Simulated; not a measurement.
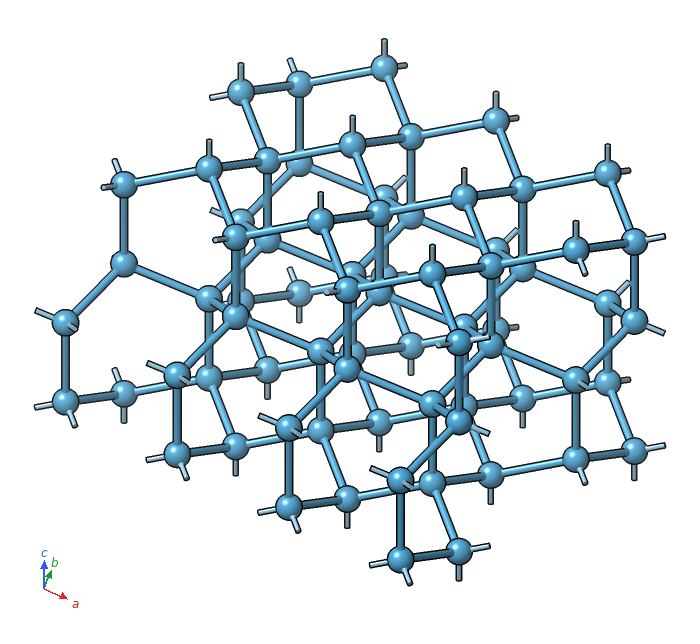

A cut-out of a periodic net derived from a crystal structure. Nodes are coloured by topological kind. Edges to nodes outside the piece are drawn as stubs.

Q: What net is this?

A: A uninodal 4-connected, three-periodic net. It is the lon net, known from lonsdaleite, wurtzite and tridymite.

Q: Give point symbol and coordination sequence.

A: 6^6, sequence 4, 12, 25, 44, 67, 96.

Origin of the net. The compound is BeO (space group P6_3mc, No. 186), taken as the geometry relaxed with DFT PBEsol, scalar-relativistic, plane waves, PAW. Bonds are taken as Be–O below 1.9 Å. The graph is simplified in the usual way: terminal and isolated atoms are pruned, two-connected atoms become edges. Be and O are 4-connected nodes.

Run time: a run of the PBEsol cell relaxation behind this (4 atoms in its input) took 11 s (wall time) on one thread of Intel Xeon 6975P-C (Granite Rapids), with a peak memory of 0.39 GiB. The host was shared with other jobs. The program was a development build.
